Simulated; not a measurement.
System: cubic perovskite-type BaFeO3, space group Pm-3m (No. 221), 5 atoms in the cell.

```cif
data_structure
_symmetry_space_group_name_H-M 'P 1'
_symmetry_Int_Tables_number 1
_cell_length_a 4.0200
_cell_length_b 4.0200
_cell_length_c 4.0200
_cell_angle_alpha 90.000
_cell_angle_beta 90.000
_cell_angle_gamma 90.000
_cell_volume 64.96
loop_
_atom_site_label
_atom_site_type_symbol
_atom_site_fract_x
_atom_site_fract_y
_atom_site_fract_z
_atom_site_occupancy
Ba1 Ba 0.00000 0.00000 0.00000 1
Fe1 Fe 0.50000 0.50000 0.50000 1
O1 O 0.50000 0.00000 0.50000 1
O2 O 0.00000 0.50000 0.50000 1
O3 O 0.50000 0.50000 0.00000 1
```

Level of theory: PBE, built-in PAW, collinear spin, ferromagnetic start, no spin-orbit coupling, 7×7×7 k mesh, 420 eV cutoff, Fermi-Dirac smearing of 0.05 eV.

What does the calculation give for the electronic structure? The path is Γ–X–M–Γ–R–X|M–R.

A metal: 2 spin-up and 3 spin-down bands cross the Fermi level along this path. Bands cross the Fermi level on every line of the path. At R the nearest levels lie 0.24 eV below and 1.49 eV above the Fermi level.

The run ends ferromagnetic, with 3.86 μB a cell. A cell with one magnetic atom can't hold antiferromagnetic order, which such compounds often take. Semilocal functionals often make such compounds metallic where correlation or magnetic order opens a gap, which also shifts bond lengths. The cell is at −6 GPa in this functional.

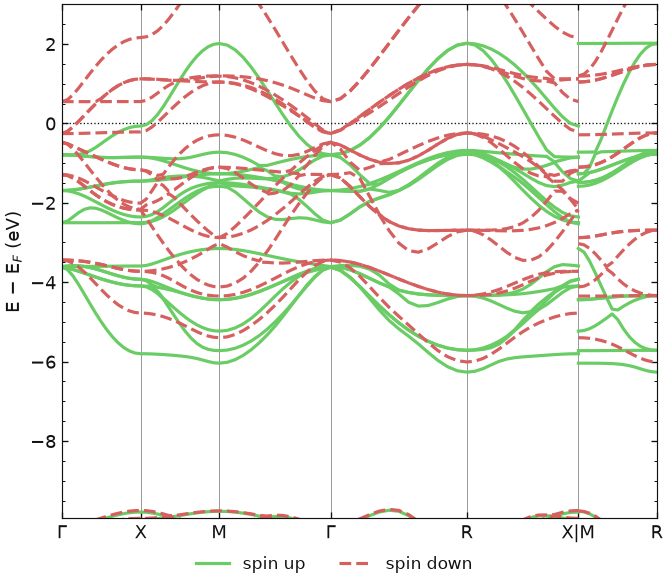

Band structure. Energies are counted from the Fermi level.

The PBE band structure behind this (5 atoms in its input) took 8.2 s on 2 threads of Intel Xeon Platinum 8175M (Skylake/Cascade Lake), with a peak memory of 0.46 GiB. Command: `dft run input.yaml --threads 2 --pin off --max-ram 5632MiB --backend cpu --events-out ev --progress --plain --runs-dir out`. The host was shared with other jobs. The program was a development build.
